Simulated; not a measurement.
Hf₃Si₂. A set of calculations on one system.

Space group P4/mbm. The cell comes from a database of computed structures, not from a measurement.

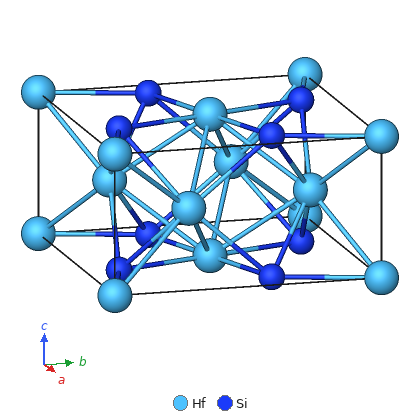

The conventional cell.

Input

```
crystal:
  lattice:
    - [6.98985191, 0.0, 0.0]
    - [0.0, 6.98985191, 0.0]
    - [0.0, 0.0, 3.66328402]
  atoms:
    - { symbol: Hf, position: [0.67322933, 0.82677067, 0.5] }
    - { symbol: Hf, position: [0.82677067, 0.32677067, 0.5] }
    - { symbol: Hf, position: [0.32677067, 0.17322933, 0.5] }
    - { symbol: Hf, position: [0.17322933, 0.67322933, 0.5] }
    - { symbol: Hf, position: [0.5, 0.5, 0.0] }
    - { symbol: Hf, position: [0.0, 0.0, 0.0] }
    - { symbol: Si, position: [0.62360275, 0.12360275, 0.0] }
    - { symbol: Si, position: [0.87639725, 0.62360275, 0.0] }
    - { symbol: Si, position: [0.12360275, 0.37639725, 0.0] }
    - { symbol: Si, position: [0.37639725, 0.87639725, 0.0] }
basis:
  ecutwfc: 500
  fft_grid_basis: typed
kpoints:
  mp_grid: { grid: [6, 6, 10] }
hamiltonian:
  xc: pbe
scf:
  occupations: { method: gaussian, width: 0.05 }
output:
  forces: true
  stress: true
  eigenvalues: true
  bader: true
  write_density: true
  volumetric_format: npy
  elf: true
```

Command:

```sh
dft run input.yaml --threads 2 --pin off --max-ram 4096MiB --backend cpu --events-out ev --progress --plain --runs-dir out
```

The picture shows the conventional cell (a = 6.99 Å, b = 6.99 Å, c = 3.66 Å, α = 90.00°, β = 90.00°, γ = 90.00°).

Level of theory: DFT PBE, scalar-relativistic, plane waves, PAW.

Core electrons are frozen (PAW), so the maps are meaningful between the atoms, not at the nuclei.

### 1. Bonding charge

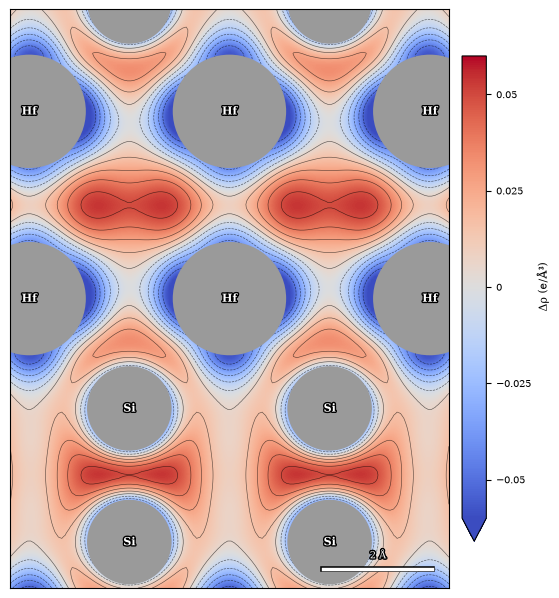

Deformation density (self-consistent density less superposed neutral spherical atoms): a map on the (11̄0) plane of the conventional cell, with grey discs over the atomic cores. Cores are masked to 1.0 Å (Hf) and 0.8 Å (Si).

Q: Read the map: where is density gained and where lost?

A: Si–Si (2.44 Å): Δρ is +0.05 e/Å³ at the midpoint.
Hf–Si (2.72 Å): Δρ is +0.013 e/Å³ at the midpoint, so little or no bond charge builds up halfway.
Hf–Hf (3.17 Å): Δρ is about zero at the midpoint (this contact isn't in the plane drawn).
Over the whole cell, outside the masked cores, the largest gain, 0.05 e/Å³, lies 1.3 Å from a silicon nucleus, and the largest loss lies at the edge of the masked core of Hf.
The rearranged charge, half the integral of |Δρ|, is about 0.20 e an atom.
Bader charges: Hf +0.84 to +1.11 and Si −1.53 e. Among metals such charges hang on how the charge between the atoms is shared out.

### 2. One group of states

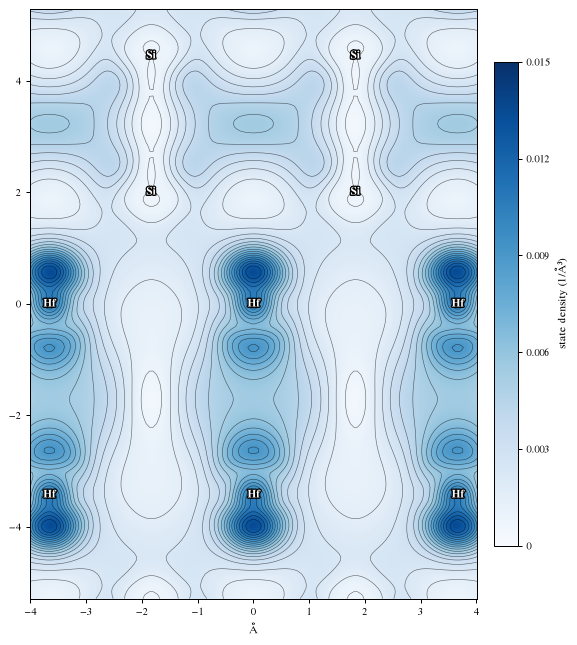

Density of the Kohn–Sham states from −0.25 to +0.25 eV about the Fermi level (the states at the Fermi level), scaled to one electron a cell: a map on the (110) plane of the conventional cell.

Q: Describe these states.

A: Projected on a minimal set of atomic orbitals (Löwdin), they are Hf 5d (85 %) and Si 3p (10 %).
In space (atomic cells sized by Bader volumes) the density divides as Hf about 75 % and Si about 25 %.
It nearly vanishes midway along the shortest Si–Si contact.

### 3. Moving an atom

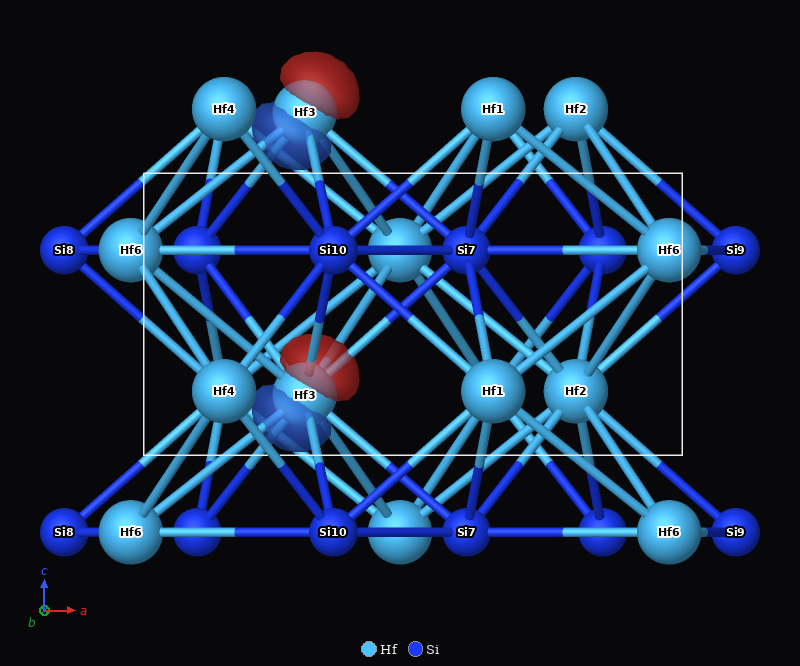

Hf₃Si₂: one atom of the 10-atom cell (and its periodic copies) was moved a little. Density after less density before, blue at +0.8 and red at −0.8 e/Å³, seen along the b axis; cell a = 6.99 Å, b = 6.99 Å, c = 3.66 Å, α = 90.00°, β = 90.00°, γ = 90.00°. The lobes lie largely inside the PAW sphere, where the density is a smoothed one.

Q: Find the displaced atom and its direction.

A: Hf3 moved towards the blue lobe, down and to the left in the picture. In the run the shift was 0.05 Å roughly along [−1 0 −2] in the axes of the cell drawn.

Q: What restoring force does the calculation give for this move?

A: The force on it changes by 0.61 eV/Å along the move, against it: a stiffness of about 12 eV/Å² for this sublattice shift.

Cost: 3 timed runs behind this (inputs of 10 atoms) needed 90 s to 5.4 min of wall time each, on 2 threads of Arm Neoverse V1. The hosts were shared, and the program was a development build.
